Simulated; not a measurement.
```
La Ti O
1.0
     3.92000    0.00000    0.00000
     0.00000    3.92000    0.00000
     0.00000    0.00000    3.92000
La Ti O
1 1 3
Direct
  0.00000 0.00000 0.00000
  0.50000 0.50000 0.50000
  0.50000 0.50000 0.00000
  0.00000 0.50000 0.50000
  0.50000 0.00000 0.50000
```

Space group Pm-3m; the calculation finds a residual pressure of about 5 GPa at this fixed cell. It comes out metallic at this level (no spin, no Hubbard term), which in such compounds can be an artefact.

Level of theory: DFT PBE, scalar-relativistic, plane waves, PAW.

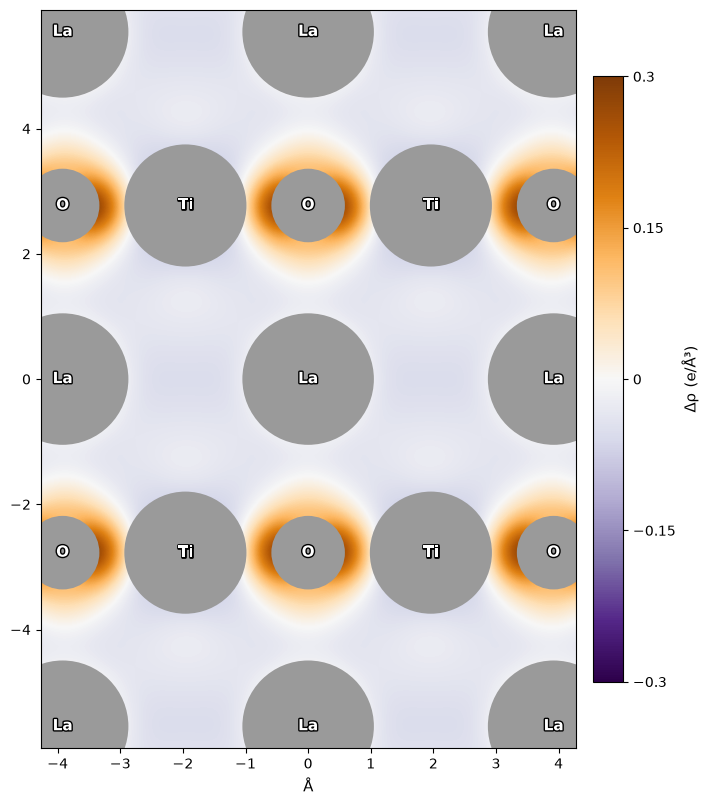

LaTiO3. Deformation density (self-consistent density less superposed neutral spherical atoms): a map on the (110) plane of the conventional cell, with grey discs over the atomic cores. Cores are masked to 1.0 Å (La), 1.0 Å (Ti) and 0.6 Å (O).

Core electrons are frozen (PAW), so the fields are smoothed inside the atomic spheres.

**Where does charge go when the atoms form this crystal?**

O–Ti (1.96 Å): Δρ is +0.07 e/Å³ at the midpoint (inside or at the edge of a masked core, so read it with care).
- La–O (2.77 Å): Δρ is −0.016 e/Å³ at the midpoint, so little or no bond charge builds up halfway.
- La–Ti (3.39 Å): Δρ is −0.04 e/Å³ at the midpoint.
- Over the whole cell, outside the masked cores, the largest gain lies at the edge of the masked core of O, and the largest loss lies at the edge of the masked core of Ti.
- In all about 0.25 e an atom is rearranged against the free atoms.
- Bader charges: La +1.97, Ti +2.01 and O −1.33 e.

The run behind this (5 atoms in its input) took 26 s of wall time on one thread of Arm Neoverse V2, with a peak memory of 0.37 GiB. Launch command: `dft run input.yaml --threads 1 --pin off --max-ram 3072MiB --backend cpu --events-out ev --progress --plain --runs-dir out`. The host was shared, so the time is rough. The program was a development build.
